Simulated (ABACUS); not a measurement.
Li₄HN

The calculation's input:

```
INPUT_PARAMETERS
suffix              Li4HN
calculation         scf
basis_type          lcao
pseudo_dir          ./
orbital_dir         ./
symmetry            1
dft_functional      pbe
ecutwfc             100
pseudo_rcut         10
nspin               1
nbands              22
ks_solver           genelpa
smearing_method     fd
smearing_sigma      0.00367493
scf_thr             1e-07
scf_nmax            100
mixing_type         broyden
mixing_beta         0.7
cal_force           1
cal_stress          1
out_mul             1
out_chg             1
out_pot             2
out_elf             1
```

Launched as:

```sh
OMP_NUM_THREADS=1 mpirun -np 4 abacus > log
```

Below, planes, directions and counts refer to the conventional cell (a = 4.88 Å, b = 4.88 Å, c = 6.02 Å, α = 113.88°, β = 113.88°, γ = 90.00°).

Space group P1; changed on purpose from its base cell (atoms moved at random by about 0.05 A); not relaxed (largest force 0.4 eV/Å).

Level of theory: Kohn-Sham DFT of a periodic cell, PBE, PseudoDojo NC SR 0.4.1 PBE standard (ABACUS).

Predict the valence pseudo-density and electron localisation function between the atoms.

Answer. Li–N (2.07 Å): the density is about 0.35 e/Å³ at the midpoint; the ELF peaks at about 0.85 in the valence shell of N, 0.8 Å from its nucleus, and falls to about 0 next to Li; an ionic contact with no shared pair.

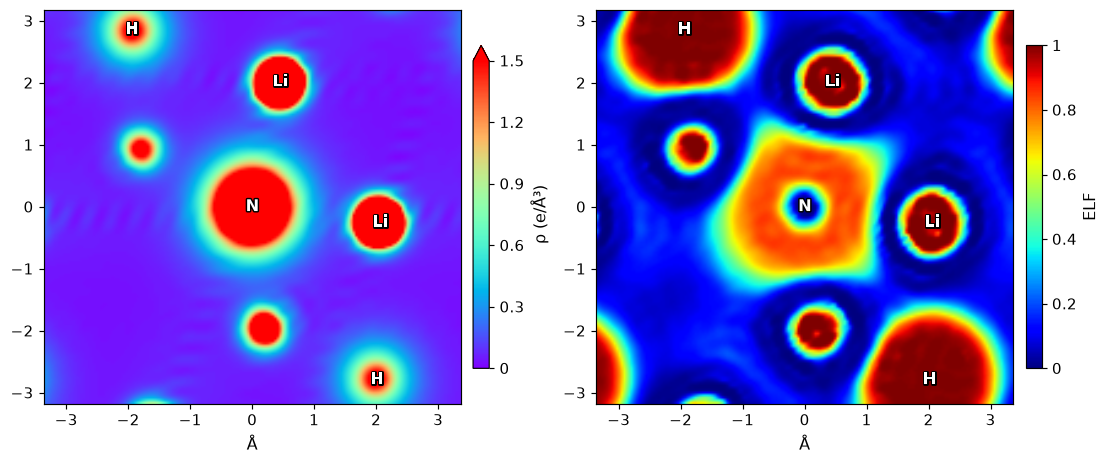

Computed valence pseudo-density and electron localisation function on the (11̄0) plane of the conventional cell, in this order. Atoms just off the plane (Li, 0.3 Å away) can leave unmarked features too.

The density is the valence pseudo-density of a pseudopotential calculation; it isn't the true density close to the nuclei.

Cost: the PBE single point behind this (12 atoms in its input) needed 32 s of wall time on 4 MPI ranks of Intel Xeon Platinum 8488C (Sapphire Rapids). The host was shared with other jobs.
